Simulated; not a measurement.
NbGeSb: several calculations on one system

**1. A change**

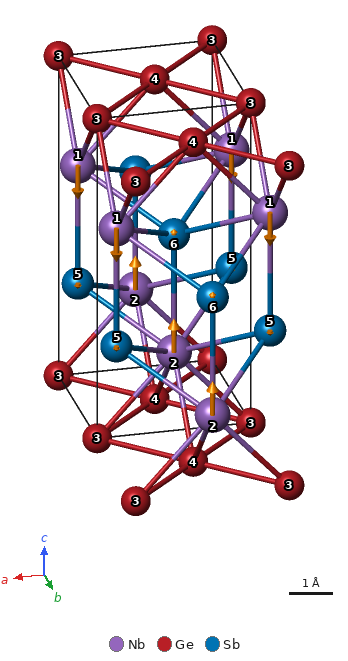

Solid NbGeSb (set up in P4/nmm) in its unrelaxed database cell. The orange arrows show how the atoms are displaced (without the part that the change of the cell carries along), magnified 5 times. Besides, the cell is strained by +2.6 % along c and +1.1 % across it (volume +4.9 %). A ball-and-stick model of the cell of the calculation, repeated 1 × 2 × 1 with one cell outlined, seen from a free direction.

Method: DFT PBE, scalar-relativistic, plane waves, PAW. Set-up: plane-wave cutoff 420 eV; k-point mesh 10 × 10 × 6; occupations gaussian; smearing width 0.1 eV; no spin polarisation.

Q: How are the atoms displaced, and what does the calculation give?

A: Atoms are displaced by up to 0.18 Å (root mean square over those that move 0.13 Å) relative to the cell: Nb1 0.18 Å along −c, Sb5 0.03 Å along −c. No relaxation follows. The energy rises by 88.6 meV per atom. The pressure goes from 1.2 to −2.7 GPa. The principal stresses (compression positive) are −6.8 GPa along c and −0.6 GPa across it. The largest forces, 2.4 eV/Å, act on Nb1 and Nb2; on Nb1 it points along +c. The forces point straight back along the displacements (cosine −1.00). Near-neighbour distances before and after: Ge–Nb 2.754 → 2.939 Å, Nb–Sb 3.043 → 2.975 Å, Nb–Sb 2.887 → 2.849 Å, Ge–Ge 2.641 → 2.670 Å. The space group stays P4/nmm (No. 129).

**2. A change**

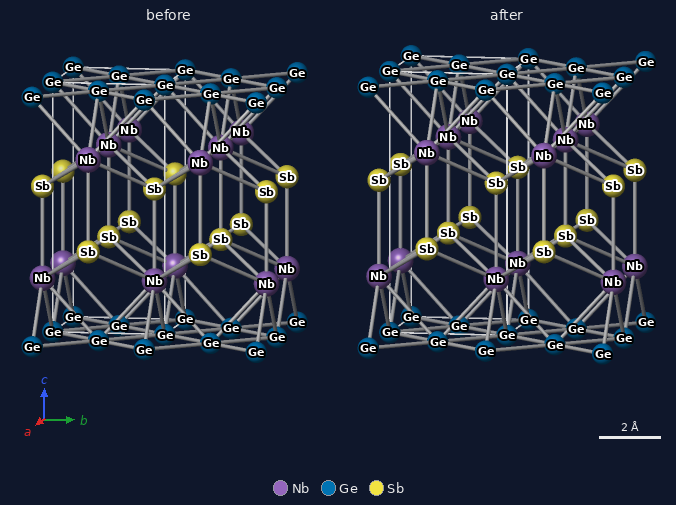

Left: a symmetric starting cell of NbGeSb. Right: the same structure after one change, at the same scale. A ball-and-stick model of the cell of the calculation, repeated 2 × 2 × 1 with one cell outlined, seen slightly off an axis.

The calculation used DFT LDA, scalar-relativistic, plane waves, PAW. Settings: plane-wave cutoff 420 eV; k-point mesh 10 × 10 × 6; occupations gaussian; smearing width 0.1 eV; no spin polarisation.

Question: Which change leads from the left to the right?

Answer: All lengths are scaled by +4.6 % (volume +14.4 %), the atoms keeping their fractional coordinates. No relaxation follows. The starting cell wasn't computed here and needn't be at equilibrium, so pressure and forces aren't due to the change alone.

Question: How do the computed properties respond?

Answer: Some distances before and after: Nb–Sb 3.043 → 3.182 Å, Nb–Sb 2.887 → 3.020 Å, Ge–Nb 2.754 → 2.881 Å, Ge–Ge 2.641 → 2.762 Å. The space group stays P4/nmm (No. 129). The pressure is −17.1 GPa (not all of it need come from the change, since the unchanged cell can be under pressure at this level too). The principal stresses (compression positive) are −17.7 GPa along c and −16.8 GPa across it. The largest forces, 0.24 eV/Å, act on 2 Sb atoms of the calculation's cell.

**3. Distortion**

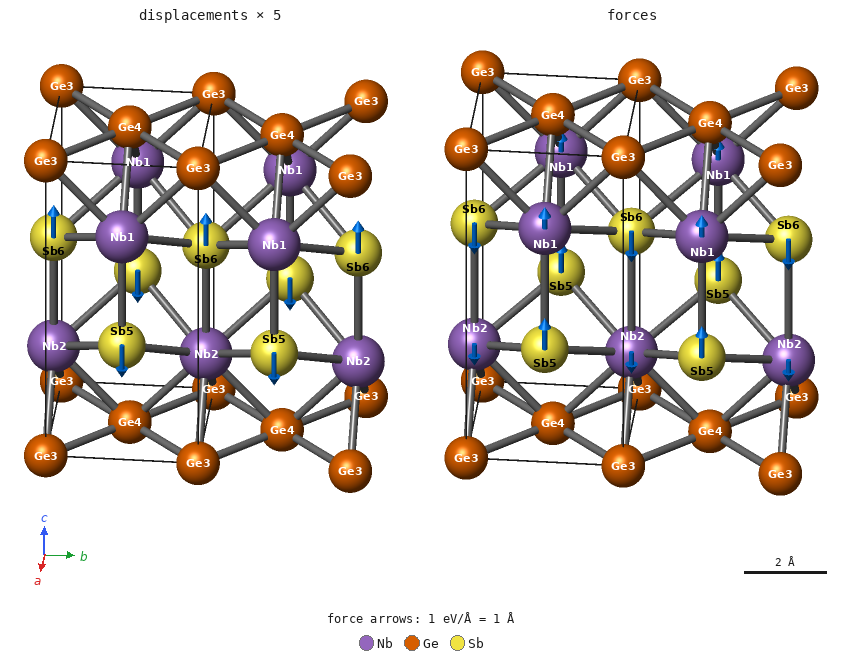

Left: solid NbGeSb (set up in P4/nmm) in its unrelaxed database cell, with blue arrows for the displacements applied to it (without the part that the change of the cell carries along). Right: the displaced structure with the computed forces. Besides, the cell is strained by +4.6 % along c and +3.1 % across it (volume +11.3 %). Style: ball-and-stick. Shown: the cell of the calculation, repeated 1 × 2 × 1 with one cell outlined, from a free direction.

Computed with DFT PBE, scalar-relativistic, plane waves, PAW. (plane-wave cutoff 420 eV; k-point mesh 10 × 10 × 6; occupations gaussian; smearing width 0.1 eV; no spin polarisation)

Question: Where do the forces point?

Answer: Atoms are displaced by up to 0.18 Å (root mean square over those that move 0.13 Å) relative to the cell: Nb2 0.02 Å along −c, Sb6 0.18 Å along +c. No relaxation follows. Some distances before and after: Nb–Sb 3.043 → 3.379 Å, Ge–Nb 2.754 → 2.852 Å, Ge–Ge 2.641 → 2.724 Å, Nb–Sb 2.887 → 2.921 Å. The space group stays P4/nmm (No. 129). Energy change: +84.6 meV per atom. Pressure: 1.2 GPa before, −8.0 GPa after. The principal stresses (compression positive) are −8.7 GPa along c and −7.6 GPa across it. The largest forces, 0.87 eV/Å, act on Sb5 and Sb6; on Sb5 it points along +c. The forces mostly point back along the displacements (cosine −0.77).

Wall-clock times with 6 atoms in the input: PBE single point (3 runs), 36 to 49 s each; LDA single point, 52 s. They ran on one thread (processor not recorded). Launch command: `dft run input.yaml --threads 1 --pin off --max-ram 1331MiB --backend cpu --events-out ev --progress --plain --runs-dir out`. This isn't a like-for-like benchmark. The program was a development build.
